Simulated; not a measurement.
## BN: one change and its effect

System: BN (8 atoms in the cell).
Method of the first run: DFT PBE+D3(BJ), scalar-relativistic, plane waves, PAW, no spin polarisation.

The structure derives from a Materials Project entry. Text and figures count atoms from 1; the logs count them from 0 in places.

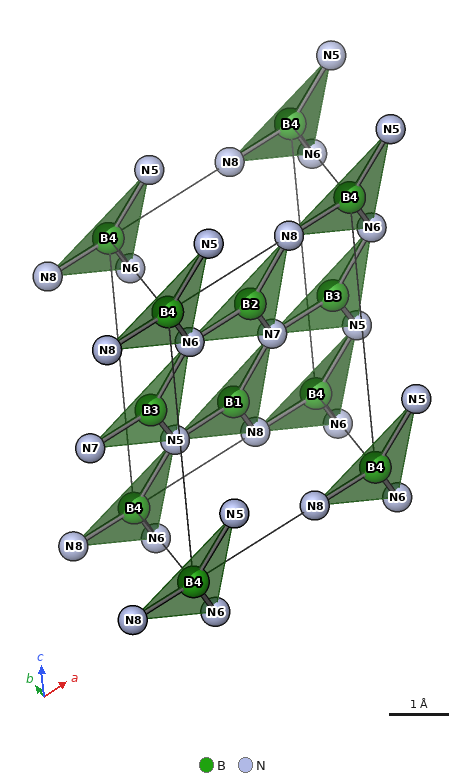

Figure 1. The structure as given in the input (polyhedral view of the cell of the calculation, seen slightly off an axis; polyhedra are completed across the faces of the cell; atoms are numbered from 1 in the order of the input).

## Input, the first run
```yaml
crystal:
  lattice:
    - [0.0, 0.0, 4.3376638211]
    - [2.5076849351, 3.3394821895, 2.1688319106]
    - [-2.5076849351, 3.3394821895, 2.1688319106]
  atoms:
    - { symbol: B, position: [0.5001068737, 0.75, 0.25] }
    - { symbol: B, position: [0.5001068737, 0.25, 0.75] }
    - { symbol: B, position: [0.0001068737, 0.5, 0.5] }
    - { symbol: B, position: [0.0001068737, 1.0, 0.0] }
    - { symbol: "N", position: [0.1736546935, 0.7335345257, 0.25234232] }
    - { symbol: "N", position: [0.1665931163, 0.25, 0.75] }
    - { symbol: "N", position: [0.6665931163, 0.5, 0.5] }
    - { symbol: "N", position: [0.6665931163, 0.0, 0.0] }
basis:
  ecutwfc: 420
kpoints:
  mp_grid: { grid: [6, 6, 6] }
hamiltonian:
  xc: pbe
  dispersion: d3bj
scf:
  occupations: { method: gaussian, width: 0.05 }
output:
  forces: true
  stress: true
  eigenvalues: true
```

Command:
```bash
dft run input.yaml --threads 1 --pin off --max-ram 2560MiB --backend cpu --events-out ev --progress --plain --runs-dir out
```

Hardware: 1 thread of Intel Xeon @ 2.50GHz (Skylake/Cascade Lake), 32 GiB of memory available, shared host.

## Output, shortened to warnings, some set-up lines, iterations and results (the first run)
```
Basis set: ecut = 420 eV, 1409 PW (Γ), exchange–correlation on 60×64×64 points (8 copies of the dense FFT grid, shifted against one another)
Symmetry: 1 space group operations
k-points: 112 of 216 (time reversal used)
Initial density: superposition of atomic densities (neutral atoms: chi_scale 0, normalization atom), corrected by the library's trained network
[...]
SCF iter   1: F=—  HF=-2170.658901 eV  |F-HF|=—  |Δ(HF+E_count)|=         —  Δρ=1.69e-3  dr2=8.23e-4  ethr=1.77e-3  ⟨swp⟩=6.3  Hψ=13777  notcnv=0  defer=23
SCF iter   2: F=—  HF=-2170.662204 eV  |F-HF|=—  |Δ(HF+E_count)|=   3.30e-3  Δρ=7.89e-4  dr2=8.09e-5  ethr=2.57e-6  ⟨swp⟩=2.0  Hψ=5451  notcnv=0  defer=129
SCF iter   3: F=—  HF=-2170.663008 eV  |F-HF|=—  |Δ(HF+E_count)|=   8.03e-4  Δρ=2.52e-4  dr2=9.34e-6  ethr=2.53e-7  ⟨swp⟩=2.0  Hψ=4102  notcnv=0  defer=46
SCF iter   4: F=-2170.663104 eV  HF=-2170.663104 eV  |F-HF|=2.35e-7  |Δ(HF+E_count)|=   9.64e-5  Δρ=1.62e-5  dr2=8.94e-8  ethr=2.92e-8  ⟨swp⟩=2.0  Hψ=4101  notcnv=0  defer=46
SCF iter   5: F=-2170.663104 eV  HF=-2170.663104 eV  |F-HF|=1.55e-8  |Δ(HF+E_count)|=   2.55e-7  Δρ=3.78e-6  dr2=6.17e-9  ethr=2.79e-10  ⟨swp⟩=2.0  Hψ=4102  notcnv=0  defer=46
SCF iter   6: F=-2170.663104 eV  HF=-2170.663104 eV  |F-HF|=1.51e-10  |Δ(HF+E_count)|=   1.85e-8  Δρ=6.09e-7  dr2=2.14e-10  ethr=1.93e-11  ⟨swp⟩=6.2  Hψ=10138  notcnv=0
SCF 1 converged in 6 iterations: F = -2170.663104 eV  dr2 = 2.14e-10
SCF converged after 6 iterations
Free energy (F): -2170.663104 eV
Harris-Foulkes:  -2170.663104 eV  (|F-HF|=1.51e-10)
Internal energy: -2170.663104 eV  (E = F + TS)
E sigma→0 (E₀):  -2170.663104 eV
Fermi energy:    6.642004 eV
--- Per-component energies (eV) ---
  E_band       = -78.183115
  E_kinetic    = 733.281093
  E_local      = -1396.630664  (includes V_loc(G=0)·N_el)
  E_nonlocal   = 231.261992
  E_hartree    = 451.351512
  E_xc         = -368.737681
  E_vxc        = -457.473916  (∫ρ·V_xc dr)
  E_paw        = -827.231540  (= ΣΔE_a)
  E_vpaw       = -91.324840  (= ΣTr[D̂ρ^β])
  E_aug_tail   = 0.000404  (compensation charges beyond the density's cutoff)
  E_ewald      = -992.838177
  E_disp       = -1.120043  (pairwise vdW)
  E_smearing   = -0.000000  (= −TS)
  E_closure    = 0.000000  (closes the sum)
  Σ components = -2170.663104   (vs F -2170.663104, Δ=0.00e0)
--- Forces (eV/Å), atoms counted from 1 ---
  atom   1  B     -0.39065139    -0.24102827    -0.02453376
  atom   2  B      0.09658815     0.02823914    -0.00103940
  atom   3  B     -0.92026470    -0.16130513    -0.40032209
  atom   4  B     -0.73092986    -0.21522444     0.27013568
  atom   5  N      2.53053076     0.37949197     0.16185964
  atom   6  N     -0.47830927     0.07558991     0.00004140
  atom   7  N     -0.05037950     0.07282215     0.02260520
  atom   8  N     -0.05658561     0.06141225    -0.02874597
  max |Σ_I F_I| component: 2.42e-6 eV/Å
--- Stress (GPa, compression-positive) ---
        0.373036      -0.260366       1.287236
       -0.260365      -0.063046      -0.041332
        1.287235      -0.041335       0.171733
  P = ⅓ Tr σ = 0.1606 GPa (1.606 kbar)
```

The second run used a changed input.

## The two runs side by side

```csv
quantity,the first run,the second run
outcome,converged,converged
free energy per atom (eV),−271.3329,−271.3222
gap on the mesh (eV),3.62,3.62
pressure (GPa),0.16,0.37
largest force (eV/Å),2.564,3.852
SCF iterations,6,6
irreducible k-points,112,112
plane waves at Γ,1409,1409
wall time (shared host),15 s,16 s
```

Which change of the input explains these differences?

The change (lines with − go, lines with + come):
```diff
-    - { symbol: "N", position: [0.1736546935, 0.7335345257, 0.25234232] }
+    - { symbol: "N", position: [0.1560060441, 0.7746858685, 0.2464882759] }
```

With the same functional and potentials, the second run lies 10.7 meV per atom higher. The pressure goes from 0.16 to 0.37 GPa. The largest force goes from 2.564 to 3.852 eV/Å. The number of SCF iterations is the same.

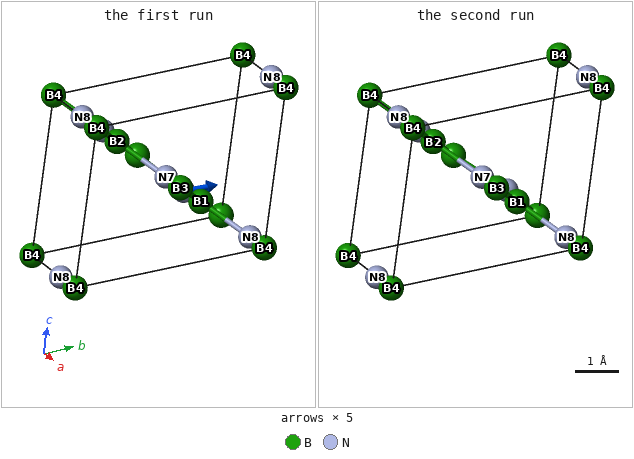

Figure 2. The two input geometries at one scale (ball-and-stick view of the cell of the calculation, seen slightly off an axis). The blue arrows on the first give the shifts of the atoms relative to the cell, magnified 5 times. An N atom moves most: 0.17 Å. B stays in place. The cell doesn't change. Among the contacts that change: B–N 1.407 → 1.510 Å, B–N 1.489 → 1.388 Å.

## Output, shortened to warnings, some set-up lines, iterations and results (the second run)
```
Basis set: ecut = 420 eV, 1409 PW (Γ), exchange–correlation on 60×64×64 points (8 copies of the dense FFT grid, shifted against one another)
Symmetry: 1 space group operations
k-points: 112 of 216 (time reversal used)
Initial density: superposition of atomic densities (neutral atoms: chi_scale 0, normalization atom), corrected by the library's trained network
[...]
SCF iter   1: F=—  HF=-2170.573359 eV  |F-HF|=—  |Δ(HF+E_count)|=         —  Δρ=1.73e-3  dr2=8.89e-4  ethr=1.77e-3  ⟨swp⟩=6.3  Hψ=13769  notcnv=0  defer=25
SCF iter   2: F=—  HF=-2170.576714 eV  |F-HF|=—  |Δ(HF+E_count)|=   3.36e-3  Δρ=8.08e-4  dr2=9.21e-5  ethr=2.78e-6  ⟨swp⟩=2.0  Hψ=5467  notcnv=0  defer=146
SCF iter   3: F=—  HF=-2170.577536 eV  |F-HF|=—  |Δ(HF+E_count)|=   8.22e-4  Δρ=2.47e-4  dr2=9.50e-6  ethr=2.88e-7  ⟨swp⟩=2.0  Hψ=4097  notcnv=0  defer=11
SCF iter   4: F=—  HF=-2170.577627 eV  |F-HF|=—  |Δ(HF+E_count)|=   9.08e-5  Δρ=1.84e-5  dr2=1.17e-7  ethr=2.97e-8  ⟨swp⟩=2.0  Hψ=4098  notcnv=0  defer=11
SCF iter   5: F=-2170.577627 eV  HF=-2170.577627 eV  |F-HF|=2.38e-8  |Δ(HF+E_count)|=   3.65e-7  Δρ=4.49e-6  dr2=7.99e-9  ethr=3.64e-10  ⟨swp⟩=2.0  Hψ=4098  notcnv=0  defer=11
SCF iter   6: F=-2170.577627 eV  HF=-2170.577627 eV  |F-HF|=3.17e-10  |Δ(HF+E_count)|=   2.76e-8  Δρ=6.52e-7  dr2=2.37e-10  ethr=2.50e-11  ⟨swp⟩=5.3  Hψ=9363  notcnv=0
SCF 1 converged in 6 iterations: F = -2170.577627 eV  dr2 = 2.37e-10
SCF converged after 6 iterations
Free energy (F): -2170.577627 eV
Harris-Foulkes:  -2170.577627 eV  (|F-HF|=3.17e-10)
Internal energy: -2170.577627 eV  (E = F + TS)
E sigma→0 (E₀):  -2170.577627 eV
Fermi energy:    6.640841 eV
--- Per-component energies (eV) ---
  E_band       = -78.121277
  E_kinetic    = 733.322237
  E_local      = -1396.821296  (includes V_loc(G=0)·N_el)
  E_nonlocal   = 231.323879
  E_hartree    = 451.431670
  E_xc         = -368.737471
  E_vxc        = -457.472616  (∫ρ·V_xc dr)
  E_paw        = -827.241837  (= ΣΔE_a)
  E_vpaw       = -91.337047  (= ΣTr[D̂ρ^β])
  E_aug_tail   = 0.000405  (compensation charges beyond the density's cutoff)
  E_ewald      = -992.735151
  E_disp       = -1.120063  (pairwise vdW)
  E_smearing   = -0.000000  (= −TS)
  E_closure    = 0.000000  (closes the sum)
  Σ components = -2170.577627   (vs F -2170.577627, Δ=0.00e0)
--- Forces (eV/Å), atoms counted from 1 ---
  atom   1  B      0.58510716     0.36292088    -0.05500557
  atom   2  B     -0.14426152    -0.04238932    -0.00268582
  atom   3  B      1.02640847     0.33495093     0.36242998
  atom   4  B      1.44967887     0.21286082    -0.65524180
  atom   5  N     -3.79497699    -0.55264726     0.36301129
  atom   6  N      0.71776045    -0.11431382     0.00048248
  atom   7  N      0.08710196    -0.08787573    -0.04470318
  atom   8  N      0.07318361    -0.11350144     0.03171388
  max |Σ_I F_I| component: 5.07e-6 eV/Å
--- Stress (GPa, compression-positive) ---
        0.835133      -0.585415      -1.936648
       -0.585414      -0.101611       0.093390
       -1.936646       0.093392       0.386692
  P = ⅓ Tr σ = 0.3734 GPa (3.734 kbar)
```
